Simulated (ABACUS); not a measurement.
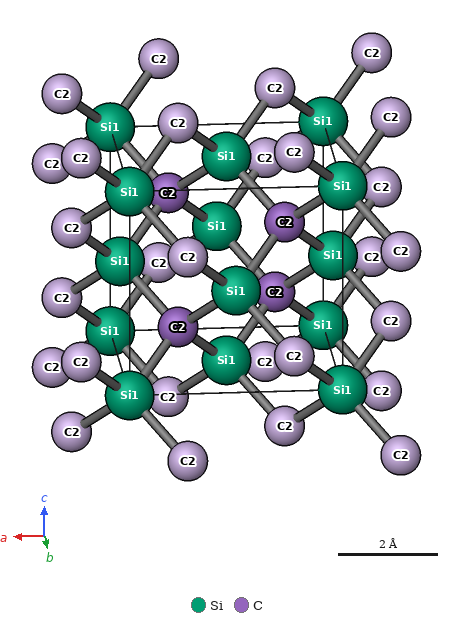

The structure (ball-and-stick view of the cell 4 times as large as that of the calculation, set on its symmetry axes, seen at an oblique angle; neighbours outside the cell are drawn fainter; atoms are numbered from 1 in the order of the input). Near neighbours in the crystal (not all of them lie inside the picture): Si has 4 C at 1.89 Å; C has 4 Si at 1.89 Å.

## Electronic-structure run of SiC (part 1 of 2)

SiC (2 atoms in the cell), computed with Kohn-Sham DFT of a periodic cell, PW91, PseudoDojo NC SR 0.5 PBE stringent, no spin polarisation (ABACUS 3.10.1).

The structure derives from an entry of the Crystallography Open Database.

What the program printed
```
ABACUS v3.10.1

               Atomic-orbital Based Ab-initio Computation at UStc

 ------------------------------------------------------------------------------------

 READING GENERAL INFORMATION
                           global_out_dir = OUT.SiC/
                           global_in_card = INPUT
                               pseudo_dir = ./
                              orbital_dir =
                                    DSIZE = 4
                                    GSIZE = 1

 READING UNITCELL INFORMATION
                                    ntype = 2
                  lattice constant (Bohr) = 1.88973
              lattice constant (Angstrom) = 1

 READING ATOM TYPE 1
                               atom label = Si
                      L=0, number of zeta = 1
                      L=1, number of zeta = 1
                      L=2, number of zeta = 1
             number of atom for this type = 1

 READING ATOM TYPE 2
                               atom label = C
                      L=0, number of zeta = 1
                      L=1, number of zeta = 1
                      L=2, number of zeta = 1
             number of atom for this type = 1

                        TOTAL ATOM NUMBER = 2
CARTESIAN COORDINATES ( UNIT =       1.889726124600 Bohr ).
    atom                   x                   y                   z     mag                  vx                  vy                  vz
tauc_Si1            0.0000000000        0.0000000000        0.0000000000  0.0000        0.0000000000        0.0000000000        0.0000000000
tauc_C1            3.2685000000        3.2685000000        3.2685000000  0.0000        0.0000000000        0.0000000000        0.0000000000

                          Volume (Bohr^3) = 139.636
                             Volume (A^3) = 20.6919

 Lattice vectors: (Cartesian coordinate: in unit of a_0)
                   +0              +2.179              +2.179
               +2.179                  +0              +2.179
               +2.179              +2.179                  +0
 Reciprocal vectors: (Cartesian coordinate: in unit of 2 pi/a_0)
            -0.229463           +0.229463           +0.229463
            +0.229463           -0.229463           +0.229463
            +0.229463           +0.229463           -0.229463
 The esolver type has been set to : ksdft_pw

                PAO radial cut off (Bohr) = 7

 Read in pseudopotential file is Si.upf
                     pseudopotential type = NC
          exchange-correlation functional = PBE
                 nonlocal core correction = 1
                        valence electrons = 4
                                     lmax = 2
                           number of zeta = 2
                     number of projectors = 6
                           L of projector = 0
                           L of projector = 0
                           L of projector = 1
                           L of projector = 1
                           L of projector = 2
                           L of projector = 2
 XC functional updated to : GGA_X_PW91+GGA_C_PW91
          exchange-correlation functional = GGA_X_PW91+GGA_C_PW91
                PAO radial cut off (Bohr) = 7

 Read in pseudopotential file is C.upf
                     pseudopotential type = NC
          exchange-correlation functional = PBE
                 nonlocal core correction = 1
                        valence electrons = 4
                                     lmax = 1
                           number of zeta = 2
                     number of projectors = 4
                           L of projector = 0
                           L of projector = 0
                           L of projector = 1
                           L of projector = 1
 XC functional updated to : GGA_X_PW91+GGA_C_PW91
          exchange-correlation functional = GGA_X_PW91+GGA_C_PW91
     initial pseudo atomic orbital number = 8

 SETUP THE ELECTRONS NUMBER
            electron number of element Si = 4
      total electron number of element Si = 4
             electron number of element C = 4
       total electron number of element C = 4
            AUTOSET number of electrons:  = 8
                           occupied bands = 4
                                   NBANDS = 14
                                   NLOCAL = 18

 SETUP THE PLANE WAVE BASIS
 energy cutoff for charge/potential (unit:Ry) = 328
            fft grid for charge/potential = [ 36, 36, 36 ]
                        fft grid division = [ 1, 1, 1 ]
        big fft grid for charge/potential = [ 36, 36, 36 ]
                                     nbxx = 11664
                                     nrxx = 11664

 SETUP PLANE WAVES FOR CHARGE/POTENTIAL
                    number of plane waves = 14067
                         number of sticks = 769

 PARALLEL PW FOR CHARGE/POTENTIAL
     PROC   COLUMNS(POT)             PW
        1            192           3517
        2            191           3517
        3            193           3516
        4            193           3517
 --------------- sum -------------------
        4            769          14067
                            number of |g| = 188
                                  max |g| = 29.6438
                                  min |g| = 0

----------- Double Check Mixing Parameters Begin ------------
mixing_type: broyden
mixing_beta: 0.7
mixing_gg0: 1
mixing_gg0_min: 0.1
mixing_ndim: 8
----------- Double Check Mixing Parameters End ------------

 LATTICE VECTORS: (CARTESIAN COORDINATE: IN UNIT OF A0)
                   +0              +2.179              +2.179
               +2.179                  +0              +2.179
               +2.179              +2.179                  +0
                       right hand lattice = 1
                                   NORM_A = 3.08157
                                   NORM_B = 3.08157
                                   NORM_C = 3.08157
                           ALPHA (DEGREE) = 60
                           BETA  (DEGREE) = 60
                           GAMMA (DEGREE) = 60

 The lattice vectors have been changed (STRU_SIMPLE.cif)

(for optimal symmetric configuration:)
                             BRAVAIS TYPE = 3
                     BRAVAIS LATTICE NAME = 03. Cubic F (face-centered)
                                    ibrav = 3
                                    IBRAV = 3
                                  BRAVAIS = FACE CENTERED CUBIC
                       LATTICE CONSTANT A = 4.358
Original cell was already a primitive cell.
                        ROTATION MATRICES = 48
              PURE POINT GROUP OPERATIONS = 24
                   SPACE GROUP OPERATIONS = 24
                                       C2 = 3
                                       C3 = 8
                                       C4 = 0
                                       C6 = 0
                                       S1 = 6
                                       S3 = 0
                                       S4 = 6
                                       S6 = 0
                              POINT GROUP = T_d
                                       C2 = 3
                                       C3 = 8
                                       C4 = 0
                                       C6 = 0
                                       S1 = 6
                                       S3 = 0
                                       S4 = 6
                                       S6 = 0
               POINT GROUP IN SPACE GROUP = T_d

 SETUP K-POINTS
                                    nspin = 1
                   Input type of k points = Monkhorst-Pack(Gamma)
                                   nkstot = 512
                       right hand lattice = 1
(for reciprocal lattice: )
                             BRAVAIS TYPE = 2
                     BRAVAIS LATTICE NAME = 02. Cubic I (body-centered)
                                    ibrav = 2
                       right hand lattice = 1
(for k-lattice: )
                             BRAVAIS TYPE = 2
                     BRAVAIS LATTICE NAME = 02. Cubic I (body-centered)
                                    ibrav = 2
                       right hand lattice = 1
                        ROTATION MATRICES = 48
                               nkstot_ibz = 29
K-POINTS REDUCTION ACCORDING TO SYMMETRY
     IBZ    DIRECT_X    DIRECT_Y    DIRECT_Z  WEIGHT  ibz2bz
       1  0.00000000  0.00000000  0.00000000  0.0020       0
       2  0.12500000  0.12500000  0.12500000  0.0156       1
       3  0.25000000  0.25000000  0.25000000  0.0156       2
       4  0.37500000  0.37500000  0.37500000  0.0156       3
       5  0.50000000  0.50000000  0.50000000  0.0078       4
       6  0.12500000  0.12500000  0.00000000  0.0117       9
       7  0.25000000  0.25000000  0.12500000  0.0469      10
       8  0.37500000  0.37500000  0.25000000  0.0469      11
       9  0.50000000  0.50000000  0.37500000  0.0469      12
      10  0.50000000  0.37500000  0.37500000  0.0469      13
      11  0.37500000  0.25000000  0.25000000  0.0469      14
      12  0.12500000  0.12500000  0.25000000  0.0234      15
      13  0.25000000  0.25000000  0.00000000  0.0117      18
      14  0.37500000  0.37500000  0.12500000  0.0469      19
      15  0.50000000  0.50000000  0.25000000  0.0469      20
      16 -0.37500000  0.37500000  0.37500000  0.0469      21
      17  0.50000000  0.25000000  0.25000000  0.0234      22
      18  0.37500000  0.37500000  0.00000000  0.0117      27
      19  0.50000000  0.50000000  0.12500000  0.0469      28
      20 -0.25000000  0.37500000  0.37500000  0.0234      29
      21  0.50000000  0.50000000  0.00000000  0.0059      36
      22  0.37500000  0.25000000  0.12500000  0.0469      83
      23  0.50000000  0.37500000  0.25000000  0.0938      84
      24  0.50000000  0.37500000 -0.37500000  0.0469      85
      25  0.50000000  0.37500000  0.12500000  0.0469      92
      26  0.50000000  0.37500000 -0.25000000  0.0938      93
      27 -0.37500000  0.37500000  0.25000000  0.0469      94
      28 -0.12500000  0.50000000  0.37500000  0.0234     101
      29  0.50000000  0.25000000 -0.25000000  0.0117     166

                               nkstot now = 29
[... K-POINTS DIRECT COORDINATES: 29 rows ...]

           k-point number in this process = 29
       minimum distributed K point number = 29
[... stars of the k points ...]

[... K-POINTS CARTESIAN COORDINATES: 29 rows ...]

[... K-POINTS DIRECT COORDINATES: 29 rows ...]

 SETUP PLANE WAVES FOR WAVE FUNCTIONS
     energy cutoff for wavefunc (unit:Ry) = 82
              fft grid for wave functions = [ 36, 36, 36 ]
                    number of plane waves = 2421
                         number of sticks = 241

 PARALLEL PW FOR WAVE FUNCTIONS
     PROC   COLUMNS(POT)             PW
        1             60            605
        2             60            605
        3             60            605
        4             61            606
 --------------- sum -------------------
        4            241           2421

 SETUP NONLOCAL PSEUDOPOTENTIALS IN PLANE WAVE BASIS
 Si non-local projectors:
 projector 1 L=0
 projector 2 L=0
 projector 3 L=1
 projector 4 L=1
 projector 5 L=2
 projector 6 L=2
 C non-local projectors:
 projector 1 L=0
 projector 2 L=0
 projector 3 L=1
 projector 4 L=1
      TOTAL NUMBER OF NONLOCAL PROJECTORS = 26

 Init Non-Local PseudoPotential table :
 Init Non-Local-Pseudopotential done.

                                     npwx = 447

 Make real space PAO into reciprocal space.
       max mesh points in Pseudopotential = 701
     dq(describe PAO in reciprocal space) = 0.01
                                    max q = 1091

 number of pseudo atomic orbitals for Si is 2
WARNING: norm of atomic wavefunction # 1 of atomic type Si is 0.999875, renormalized
WARNING: norm of atomic wavefunction # 2 of atomic type Si is 0.996128, renormalized

 number of pseudo atomic orbitals for C is 2
WARNING: norm of atomic wavefunction # 1 of atomic type C is 0.999989, renormalized
WARNING: norm of atomic wavefunction # 2 of atomic type C is 0.999518, renormalized

 -------------------------------------------
 SELF-CONSISTENT
 -------------------------------------------
                                 init_chg = atomic

 PW ALGORITHM --------------- ION=   1  ELEC=   1--------------------------------

 Density error is 0.450331577409
                          Error Threshold = 0.01
----------------------------------------------------------
     Energy           Rydberg                 eV
----------------------------------------------------------
 E_KohnSham     -20.4345422514       -278.0262106412
 E_Harris       -19.3562864206       -263.3557874395
 E_Fermi        0.7107620883         9.6704143239
----------------------------------------------------------
```

Launch command: `OMP_NUM_THREADS=1 mpirun -np 4 abacus > log`.
